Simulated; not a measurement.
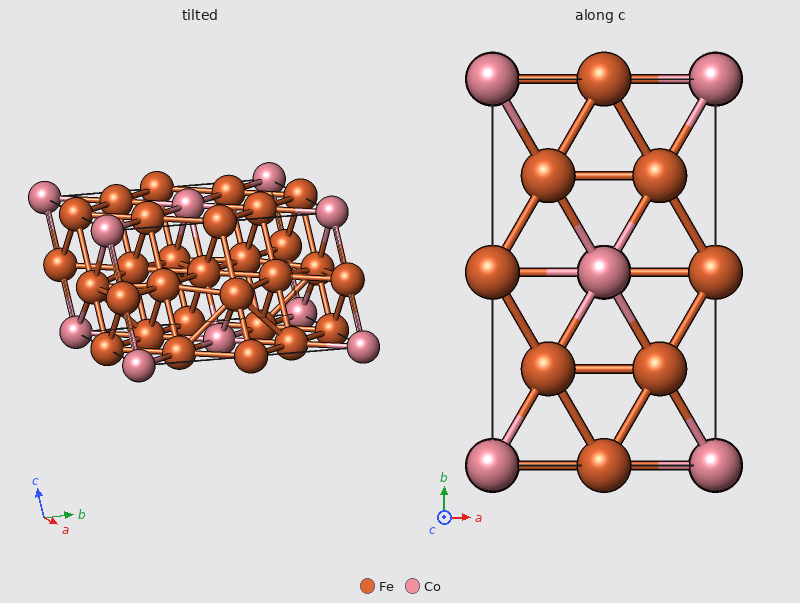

Structure drawing (ball-and-stick), viewed slightly off an axis and along the c axis. The outline marks the conventional unit cell. Cell: a = 5.59 Å, b = 7.90 Å, c = 4.84 Å, α = 90.00°, β = 125.26°, γ = 90.00°.

The starting point was a structure listed in the Materials Project. The cell was then strained or its atoms displaced on purpose. It was the input of a calculation with the program.

Summary of the structure:

Answer. This is Fe₇Co. The symmetry is that of Cm (No. 8), on a base-centred monoclinic lattice. Cell content 14 Fe, 2 Co; Z = 2. With all contacts inside bonding distance counted, the coordination numbers are Fe 8 to 11 (mean 8.9) and Co 8. Some metal-metal contacts may not be counted.

Calculation details: unnamed code, DFT PBEsol, scalar-relativistic, plane waves, PAW; wavefunction cutoff 420 eV, k-points about 0.16 Å⁻¹ apart, Gaussian smearing of 0.15 eV, collinear spins.

Which atoms carry magnetic moments in this run, and how do they order?

Answer. The state reached is ferromagnetic. Sizes: Fe 2.1 to 2.4 μB and Co 1.8 μB; net moment 17.3 μB in the run's cell of 8 atoms.

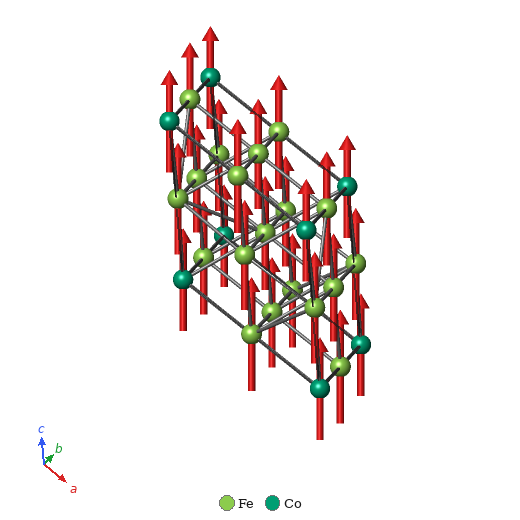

Site moments above 0.25 μB as arrows, small induced ones on non-metal atoms left out (red along the largest or up, blue against, purple across). The run's cell of 8 atoms is drawn, so axes and origin can differ from the first picture.

Is it conducting or gapped at this level?

Answer. No gap: in this calculation bands cross the Fermi level.

Is the structure in equilibrium?

Answer. No. The largest force is 2.41 eV/Å, on Fe. The pressure is 1.0 GPa, so the cell would expand.

Timing: the PBEsol single point behind this (8 atoms in its input) needed 3.8 min of wall time on 2 threads of Intel Xeon 6975P-C (Granite Rapids), with a peak memory of 3.2 GiB. Command: `dft run input.yaml --threads 2 --pin off --max-ram 5120MiB --backend cpu --events-out ev --progress --plain --runs-dir out`. The host was shared, so the time is rough. The program was a development build.
